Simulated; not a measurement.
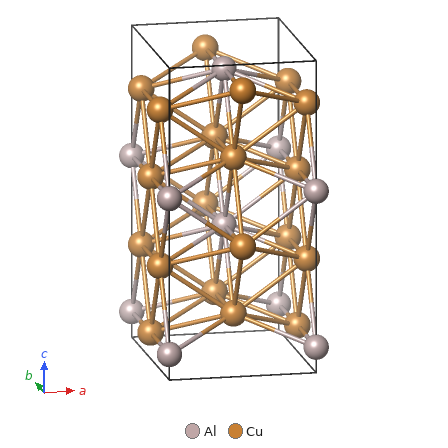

System: AlCu₃, space group Pmmn (No. 59). The picture shows the cell.

The given structure:
```
CELL_PARAMETERS angstrom
-4.17564 0.00000 0.00000
0.00000 -5.11832 0.00000
0.00000 0.00000 8.94544
ATOMIC_POSITIONS crystal
Al 0.00000 0.00000 0.08211
Al 0.00000 0.00000 0.58211
Al 0.50000 0.50000 0.91789
Al 0.50000 0.50000 0.41789
Cu 0.00000 0.50000 0.08404
Cu 0.00000 0.50000 0.58404
Cu 0.50000 0.00000 0.91596
Cu 0.50000 0.00000 0.41596
Cu 0.00000 0.74898 0.83195
Cu 0.00000 0.74898 0.33195
Cu 0.00000 0.25102 0.83195
Cu 0.00000 0.25102 0.33195
Cu 0.50000 0.75102 0.16805
Cu 0.50000 0.75102 0.66805
Cu 0.50000 0.24898 0.16805
Cu 0.50000 0.24898 0.66805
```

Method: rigid slide of a crystal across a plane by tilting cell vector c, one fault a cell, unrelaxed, by plane-wave density functional theory with PAW datasets, free energies less that of the undisturbed cell; scalar-relativistic. Level: PBEsol, no spin polarisation.

```csv
setting,value
wave cutoff,420 eV
k mesh,9×8×5
occupations,Gaussian
smearing width,0.15 eV
k shift,"(0, 0, 0) (mesh steps)"
start,relaxed
height of the cut,0 (fraction of cell vector c)
slip vector,"(1, 0) (multiples of cell vectors a and b)"
```

The points at slip 0.6, 0.7, 0.8 and 0.9 follow from computed ones by symmetry.

Predict the fault energy and shear traction against slip. The slip takes the values 0.0, 0.1, 0.2, 0.3, 0.4, 0.5, 0.6, 0.7, 0.8, 0.9.

The highest fault energy among the points, a lower bound to the barrier to rigid slip along this vector, is 13000 mJ/m² at slip 0.5; no local minimum, hence no metastable fault, shows among the points. The shear traction goes from 0 GPa at slip 0.0 to −20 GPa at 0.9, not monotonically, with a high of 111 GPa at 0.3 and a low of −111 GPa at 0.7. The spacing at cut is 1.47 Å.

```csv
slip (fraction of the slip vector),fault energy (mJ/m²),shear traction (GPa)
0.0,0.0,0
0.1,379.2,20
0.2,1979.0,60
0.3,5598.7,111
0.4,10465.8,106
0.5,12963.8,0
0.6,10465.8,-106
0.7,5598.7,-111
0.8,1979.0,-60
0.9,379.2,-20
```

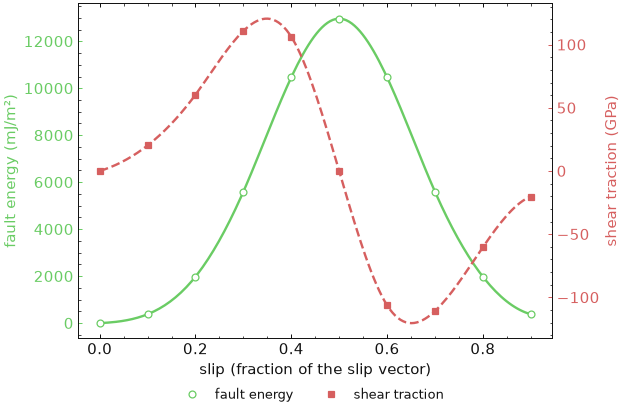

Keep in mind: atoms far too close at some points of the scan.

Timing: 6 of the runs behind this (PBEsol single point; inputs of 16 atoms) needed 1.8 to 2.4 min of wall time each (median 2.2 min), on 2 threads of Arm Neoverse V1. Launch command: `dft run input.yaml --threads 2 --pin off --max-ram 5120MiB --backend cpu --events-out ev --progress --plain --runs-dir out`. The hosts were shared, and the program was a development build.
